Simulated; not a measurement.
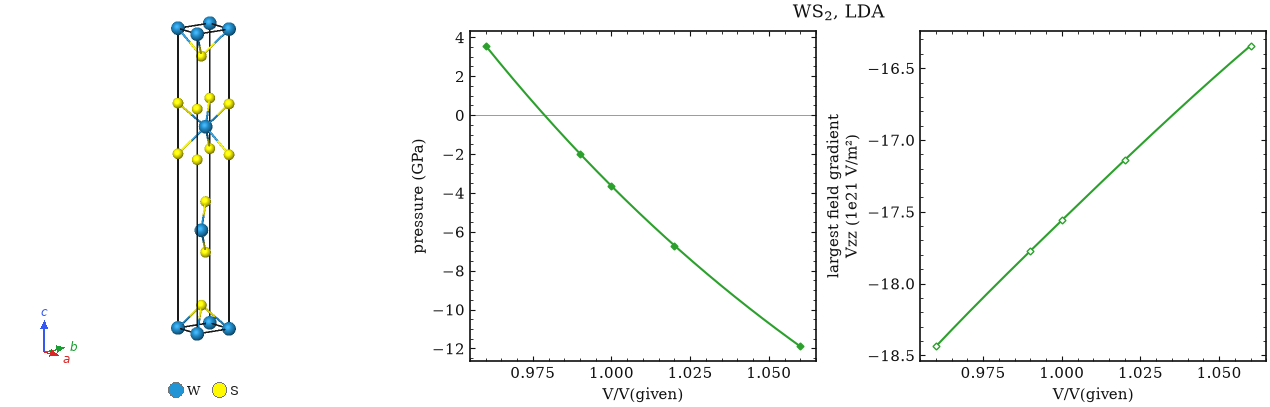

The plot gives the computed pressure and largest field gradient Vzz against V/V(given) for WS₂, space group R3m (No. 160). The conventional cell is drawn beside the plot.

Starting cell:
```yaml
crystal:
  lattice:
    - [1.57900, 0.91164, 6.16333]
    - [-1.57900, 0.91164, 6.16333]
    - [0.00000, -1.82327, 6.16333]
  atoms:
    - { symbol: W, position: [0.00000, 0.00000, 0.00000] }
    - { symbol: S, position: [0.75030, 0.75030, 0.75030] }
    - { symbol: S, position: [0.58100, 0.58100, 0.58100] }
```

Method: periodic Kohn-Sham DFT of a crystal at fixed atoms, scaled to the stated factor times the given cell; pressure positive in compression. Level: LDA.

method frozen-core PAW; relativity scalar; k mesh 13×13×13; occupations Fermi–Dirac; smearing width 0.08 eV; wave cutoff 420 eV; PAW set soft_2.

V(given) is 17.74 Å³/atom.

> Read off the course of the pressure.

It falls from 3.6 GPa at V/V(given) 0.96 to −11.9 GPa at 1.06, and changes sign near 0.98.

> How does the largest field gradient Vzz vary with V/V(given)?

It rises from −18.438 1e21 V/m² at V/V(given) 0.96 to −16.343 1e21 V/m² at 1.06.

Note: PAW files made with PBE; field gradient without spin-orbit coupling on heavy atoms; no spin-orbit coupling on heavy atoms; the atomic fractions, and in a volume scan the shape, are frozen while scaling, which makes layered, chain and framework solids too stiff.

Timing: 5 timed runs behind this (inputs of 3 atoms) took 21 to 48 s of wall time each (median 22 s), on one thread of Arm Neoverse V2 or Intel Xeon Platinum 8488C (Sapphire Rapids). Launch command: `dft run input.yaml --threads 1 --pin off --max-ram 6144MiB --backend cpu --events-out ev --progress --plain --runs-dir out`. The hosts were shared, and the program was a development build.
